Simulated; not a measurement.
# CdGa2Se4: a line through a two-coordinate scan

How does the energy of CdGa₂Se₄ (I-4, No. 82; 7 atoms in the cell) vary with c/a of the conventional cell, at volume per atom = 29.17 Å³?

Program: an electronic-structure code. Level of theory: DFT PBE, scalar-relativistic, plane waves, PAW. These are calculated values, not measurements.

39 further runs of the same task are left out: 39 set aside as unsound or not needed.

## Step 1: The structure to begin with

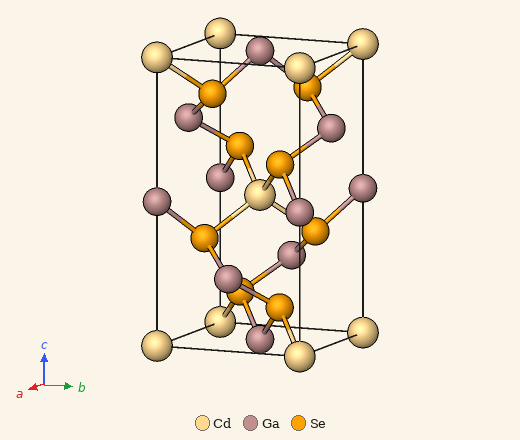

The starting structure, seen slightly off an axis (cadmium orange, gallium pink, selenium orange). Atoms on the faces are drawn again on the opposite ones. The cell drawn here is the conventional one.

As a file:

```xyz
7
Lattice="-2.9321 2.9321 5.4975 2.9321 -2.9321 5.4975 2.9321 2.9321 -5.4975" Properties=species:S:1:pos:R:3 pbc="T T T"
Cd    0.0000    0.0000    0.0000
Ga    0.0000    2.9321    2.7487
Ga    0.0000    0.0000    5.4975
Se    1.5981    1.5340    1.5149
Se    1.5340    4.2660   -1.5149
Se    1.3340    1.3980    7.0124
Se    1.3980   -1.3340    3.9826
```

It is the result of an earlier relaxation at this level (volume 27.01 Å³/atom; gap on the mesh: 1.34 eV).

## Step 2: Plan of the line

The energy is mapped over volume and the cell's shape.

First coordinate, volume per atom: 9 values from 22.68 to 31.33 Å³. Second coordinate, c/a of the conventional cell: 9 values from 1.662 to 2.115.

Nothing else is relaxed (fractional coordinates fixed). Energies count from the relaxed crystal. Points are written as (first, second).

## Step 3: The run at (29.17 Å³, 1.662)

input.yaml

```yaml
crystal:
  lattice:
    - [-3.1315998503, 3.1315998503, 5.2047189511]
    - [3.1315998503, -3.1315998503, 5.2047189511]
    - [3.1315998503, 3.1315998503, -5.2047189511]
  atoms:
    - { symbol: Cd, position: [0.0, 0.0, 0.0] }
    - { symbol: Ga, position: [0.75, 0.25, 0.5] }
    - { symbol: Ga, position: [0.5, 0.5, 0.0] }
    - { symbol: Se, position: [0.3993751884, 0.4102996677, 0.5341111635] }
    - { symbol: Se, position: [0.5897003323, 0.1238114958, 0.9890755206] }
    - { symbol: Se, position: [0.8761885042, 0.8652640249, 0.4658888365] }
    - { symbol: Se, position: [0.1347359751, 0.6006248116, 0.0109244794] }
basis:
  ecutwfc: 420
kpoints:
  mp_grid: { grid: [4, 4, 4] }
hamiltonian:
  xc: pbe
scf:
  occupations: { method: gaussian, width: 0.05 }
output:
  forces: true
  stress: true
  eigenvalues: true
```

Run with:

```sh
$ dft run input.yaml --threads 2 --pin off --max-ram 4096MiB --backend cpu --events-out ev --progress --plain --runs-dir out
```

Log, shortened:

```text
Warning: RAYON_NUM_THREADS=2 ignored (pool sized by the plan → 2); use --threads N
[...]
Pseudopotentials: kind: paw
Pseudopotential: Cd, paw, valence charge 20, recommended cutoff 420 eV (normal), Cd.paw
Pseudopotential: Ga, paw, valence charge 13, recommended cutoff 420 eV (normal), Ga.paw
Pseudopotential: Se, paw, valence charge 16, recommended cutoff 420 eV (normal), Se.paw
Functional definition: PBE
[...]
Crystal: 7 atoms, lattice volume = 204.169 Å³
Basis set: ecut = 420 eV, 3985 PW (Γ), exchange–correlation on 96×96×96 points (8 copies of the dense FFT grid, shifted against one another)
Bands: 66, of which v1, the nominal top of the filled ones, is band 55 counted from 1 (54 counted from 0)
Symmetry: 4 space group operations
Space group: I-4 (ITA 82), of the structure as read, at distance tolerance 5.9e-5 Å
k-points: 14 of 64 (time reversal used)
[...]
SCF iter   1: F=—  HF=-37700.860368 eV  |F-HF|=—  |Δ(HF+E_count)|=         —  Δρ=7.78e-4  dr2=1.52e-3  ethr=1.77e-3  ⟨swp⟩=6.0  Hψ=3175  notcnv=0
[...]
SCF iter   7: F=-37700.862998 eV  HF=-37700.862998 eV  |F-HF|=1.22e-8  |Δ(HF+E_count)|=   2.57e-7  Δρ=2.98e-6  dr2=2.31e-8  ethr=9.09e-11  ⟨swp⟩=7.2  Hψ=3658  notcnv=0
[...]
SCF converged after 7 iterations
Free energy (F): -37700.862998 eV
[...]
E sigma→0 (E₀):  -37700.862998 eV
Fermi energy:    5.684695 eV
[...]
--- Forces (eV/Å), atoms counted from 1 ---
  atom   1  Cd     0.00000000     0.00000000    -0.00000000
  atom   2  Ga    -0.00000000    -0.00000000     0.00000000
  atom   3  Ga     0.00000000    -0.00000000    -0.00000000
  atom   4  Se    -0.33153801     0.46654777     0.06027811
  atom   5  Se     0.46654777     0.33153801    -0.06027811
  atom   6  Se     0.33153801    -0.46654777     0.06027811
  atom   7  Se    -0.46654777    -0.33153801    -0.06027811
[...]
--- Stress (GPa, compression-positive) ---
       -4.637729       0.000000      -0.000000
       -0.000000      -4.637729       0.000000
       -0.000000       0.000000      -1.677855
  P = ⅓ Tr σ = -3.6511 GPa (-36.511 kbar)
--- Band table (eV; the first three rows and the last of 14) ---
[...]
```

Run time: 6 s. Hardware: 2 threads of Intel Xeon Platinum 8488C (Sapphire Rapids), shared host; peak memory 0.61 GiB.

Energy on the map's scale: 48 meV/atom.

## Step 4: Point (29.17 Å³, 1.713)

input.yaml: that of step 3 with these lines changed.

```diff
@@ -2,5 +2,5 @@
   lattice:
-    - [-3.1315998503, 3.1315998503, 5.2047189511]
-    - [3.1315998503, -3.1315998503, 5.2047189511]
-    - [3.1315998503, 3.1315998503, -5.2047189511]
+    - [-3.1003285434, 3.1003285434, 5.3102427291]
+    - [3.1003285434, -3.1003285434, 5.3102427291]
+    - [3.1003285434, 3.1003285434, -5.3102427291]
   atoms:
```

Run with:

```sh
$ dft run input.yaml --threads 2 --pin off --max-ram 4096MiB --backend cpu --events-out ev --progress --plain --runs-dir out
```

Log, shortened:

```text
[...]
SCF converged after 7 iterations
Free energy (F): -37700.930787 eV
[...]
E sigma→0 (E₀):  -37700.930787 eV
Fermi energy:    5.691956 eV
[...]
--- Forces (eV/Å), atoms counted from 1 ---
  atom   1  Cd     0.00000000     0.00000000     0.00000000
  atom   2  Ga    -0.00000000    -0.00000000     0.00000000
  atom   3  Ga     0.00000000    -0.00000000     0.00000000
  atom   4  Se    -0.29451490     0.41575254     0.01164657
  atom   5  Se     0.41575254     0.29451490    -0.01164657
  atom   6  Se     0.29451490    -0.41575254     0.01164657
  atom   7  Se    -0.41575254    -0.29451490    -0.01164657
[...]
--- Stress (GPa, compression-positive) ---
       -4.300631      -0.000000      -0.000000
        0.000000      -4.300631      -0.000000
       -0.000000      -0.000000      -1.966100
  P = ⅓ Tr σ = -3.5225 GPa (-35.225 kbar)
--- Band table (eV; the first three rows and the last of 14) ---
[...]
```

Wall time 6.2 s (2 threads of Intel Xeon Platinum 8488C (Sapphire Rapids), shared host); peak memory 0.6 GiB.

That is 38 meV/atom from the zero.

## Step 5: Grid point (29.17 Å³, 1.765)

input.yaml: that of step 4 with these lines changed.

```diff
@@ -2,5 +2,5 @@
   lattice:
-    - [-3.1003285434, 3.1003285434, 5.3102427291]
-    - [3.1003285434, -3.1003285434, 5.3102427291]
-    - [3.1003285434, 3.1003285434, -5.3102427291]
+    - [-3.0692841479, 3.0692841479, 5.4182073064]
+    - [3.0692841479, -3.0692841479, 5.4182073064]
+    - [3.0692841479, 3.0692841479, -5.4182073064]
   atoms:
```

Run with:

```sh
$ dft run input.yaml --threads 2 --pin off --max-ram 4096MiB --backend cpu --events-out ev --progress --plain --runs-dir out
```

Log, shortened:

```text
[...]
SCF converged after 7 iterations
Free energy (F): -37700.982143 eV
[...]
E sigma→0 (E₀):  -37700.982143 eV
Fermi energy:    5.693666 eV
[...]
--- Forces (eV/Å), atoms counted from 1 ---
  atom   1  Cd     0.00000000     0.00000000     0.00000000
  atom   2  Ga    -0.00000000    -0.00000000     0.00000000
  atom   3  Ga     0.00000000    -0.00000000     0.00000000
  atom   4  Se    -0.25655414     0.36496305    -0.04140163
  atom   5  Se     0.36496305     0.25655414     0.04140163
  atom   6  Se     0.25655414    -0.36496305    -0.04140163
  atom   7  Se    -0.36496305    -0.25655414     0.04140163
[...]
--- Stress (GPa, compression-positive) ---
       -3.971741      -0.000000      -0.000000
        0.000000      -3.971741      -0.000000
       -0.000000      -0.000000      -2.311978
  P = ⅓ Tr σ = -3.4185 GPa (-34.185 kbar)
--- Band table (eV; the first three rows and the last of 14) ---
[...]
```

Run time: 6.2 s. Hardware: 2 threads of Intel Xeon Platinum 8488C (Sapphire Rapids), shared host; peak memory 0.6 GiB.

On the map this point reads 31 meV/atom.

## Step 6: Grid point (29.17 Å³, 1.819)

input.yaml: that of step 5 with these lines changed.

```diff
@@ -2,5 +2,5 @@
   lattice:
-    - [-3.0692841479, 3.0692841479, 5.4182073064]
-    - [3.0692841479, -3.0692841479, 5.4182073064]
-    - [3.0692841479, 3.0692841479, -5.4182073064]
+    - [-3.0386114052, 3.0386114052, 5.5281457295]
+    - [3.0386114052, -3.0386114052, 5.5281457295]
+    - [3.0386114052, 3.0386114052, -5.5281457295]
   atoms:
```

Run with:

```sh
$ dft run input.yaml --threads 2 --pin off --max-ram 4096MiB --backend cpu --events-out ev --progress --plain --runs-dir out
```

Log, shortened:

```text
[...]
SCF converged after 7 iterations
Free energy (F): -37701.015416 eV
[...]
E sigma→0 (E₀):  -37701.015416 eV
Fermi energy:    5.690389 eV
[...]
--- Forces (eV/Å), atoms counted from 1 ---
  atom   1  Cd     0.00000000    -0.00000000     0.00000000
  atom   2  Ga    -0.00000000    -0.00000000     0.00000000
  atom   3  Ga     0.00000000     0.00000000     0.00000000
  atom   4  Se    -0.21832394     0.31452194    -0.09821983
  atom   5  Se     0.31452194     0.21832394     0.09821983
  atom   6  Se     0.21832394    -0.31452194    -0.09821983
  atom   7  Se    -0.31452194    -0.21832394     0.09821983
[...]
--- Stress (GPa, compression-positive) ---
       -3.649917      -0.000000      -0.000000
        0.000000      -3.649917      -0.000000
       -0.000000      -0.000000      -2.719088
  P = ⅓ Tr σ = -3.3396 GPa (-33.396 kbar)
--- Band table (eV; the first three rows and the last of 14) ---
[...]
```

Wall time 5.8 s (2 threads of Intel Xeon Platinum 8488C (Sapphire Rapids), shared host); peak memory 0.6 GiB.

On the map this point reads 26 meV/atom.

## Step 7: Grid point (29.17 Å³, 1.875)

input.yaml: that of step 6 with these lines changed.

```diff
@@ -2,5 +2,5 @@
   lattice:
-    - [-3.0386114052, 3.0386114052, 5.5281457295]
-    - [3.0386114052, -3.0386114052, 5.5281457295]
-    - [3.0386114052, 3.0386114052, -5.5281457295]
+    - [-3.0082448591, 3.0082448591, 5.6403161018]
+    - [3.0082448591, -3.0082448591, 5.6403161018]
+    - [3.0082448591, 3.0082448591, -5.6403161018]
   atoms:
```

Run with:

```sh
$ dft run input.yaml --threads 2 --pin off --max-ram 4096MiB --backend cpu --events-out ev --progress --plain --runs-dir out
```

Log, shortened:

```text
Warning: RAYON_NUM_THREADS=2 ignored (pool sized by the plan → 2); use --threads N
[...]
[... 5 set-up lines as earlier in the session ...]
[...]
Crystal: 7 atoms, lattice volume = 204.169 Å³
Basis set: ecut = 420 eV, 4011 PW (Γ), exchange–correlation on 96×96×96 points (8 copies of the dense FFT grid, shifted against one another)
Bands: 66, of which v1, the nominal top of the filled ones, is band 55 counted from 1 (54 counted from 0)
[... 2 set-up lines as earlier in the session ...]
k-points: 14 of 64 (time reversal used)
[...]
SCF iter   7: F=-37701.029246 eV  HF=-37701.029246 eV  |F-HF|=1.52e-8  |Δ(HF+E_count)|=   1.80e-7  Δρ=2.71e-6  dr2=1.73e-8  ethr=9.09e-11  ⟨swp⟩=6.4  Hψ=3482  notcnv=0
[...]
SCF converged after 7 iterations
Free energy (F): -37701.029246 eV
[...]
E sigma→0 (E₀):  -37701.029246 eV
Fermi energy:    5.707992 eV
[...]
--- Forces (eV/Å), atoms counted from 1 ---
  atom   1  Cd     0.00000000    -0.00000000     0.00000000
  atom   2  Ga    -0.00000000    -0.00000000     0.00000000
  atom   3  Ga     0.00000000     0.00000000     0.00000000
  atom   4  Se    -0.18027826     0.26442579    -0.15837742
  atom   5  Se     0.26442579     0.18027826     0.15837742
  atom   6  Se     0.18027826    -0.26442579    -0.15837742
  atom   7  Se    -0.26442579    -0.18027826     0.15837742
[...]
--- Stress (GPa, compression-positive) ---
       -3.331303      -0.000000      -0.000000
        0.000000      -3.331303      -0.000000
       -0.000000      -0.000000      -3.193001
  P = ⅓ Tr σ = -3.2852 GPa (-32.852 kbar)
--- Band table (eV; the first three rows and the last of 14) ---
[...]
```

Wall time 5.7 s (2 threads of Intel Xeon Platinum 8488C (Sapphire Rapids), shared host); peak memory 0.6 GiB.

Energy on the map's scale: 24 meV/atom.

[end of part 1 of 2]
